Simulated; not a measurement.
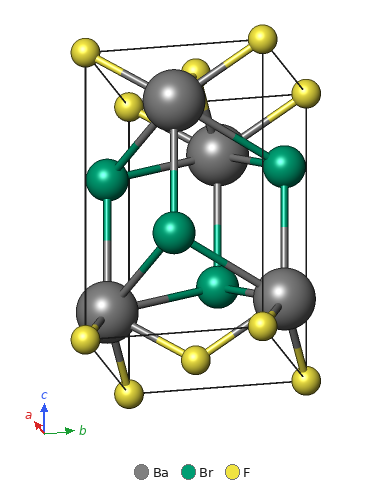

The crystal in a ball-and-stick representation, seen from a general direction. Atoms at the boundary of the simulation cell (the box) are drawn once for each face, edge or corner they touch.

Input used:
```yaml
crystal:
  lattice:
    - [4.5232366709, 0.0, 0.0]
    - [0.0, 4.5232366709, 0.0]
    - [0.0, 0.0, 7.4782213115]
  atoms:
    - { symbol: Ba, position: [0.5, 0.0, 0.1902706138] }
    - { symbol: Ba, position: [0.0, 0.5, 0.8097293862] }
    - { symbol: Br, position: [0.5, 0.0, 0.6507362941] }
    - { symbol: Br, position: [0.0, 0.5, 0.3492637059] }
    - { symbol: F, position: [0.0, 0.0, 0.0] }
    - { symbol: F, position: [0.5, 0.5, 0.0] }
kpoints:
  mp_grid: { grid: [6, 6, 4] }
  band_path:
    path:
      - [0.0, 0.0, 0.0]
      - [0.0, 0.5, 0.0]
      - [0.5, 0.5, 0.0]
      - [0.0, 0.0, 0.5]
      - [0.0, 0.5, 0.5]
      - [0.5, 0.5, 0.5]
    npoints: 1
hamiltonian:
  xc: r2scan
scf:
  occupations: { method: fixed }
  n_extra_bands: 5
output:
  forces: true
  stress: true
  eigenvalues: true
```
Run as:
```sh
dft run input.yaml --threads 2 --pin off --max-ram 29491MiB --backend cpu --events-out ev --progress --plain --runs-dir out
```

The numbers come from an electronic-structure code, DFT, r2SCAN, plane waves, PAW, using E_cut = 500 eV, a 6×6×4 grid in reciprocal space, no spin polarisation.

How large a gap does the method give, if there is one?

An insulator at this level, with a gap of 5.40 eV, direct.

How far is the cell from zero pressure?

The computed pressure is 0.0 GPa, close to zero.

The model was built from a structure as deposited in the Crystallography Open Database. Earlier steps of the study, as a rule a relaxation of our own, may have changed the cell and positions, so they can lie some per cent off the listed ones. It was the input of a calculation with the program.

Time and hardware: the r2SCAN single point behind this (6 atoms in its input) took 9 s on 2 threads of AMD EPYC 7R13 (Zen 3), with a peak memory of 0.93 GiB. The host was shared with other jobs. The program was a development build.
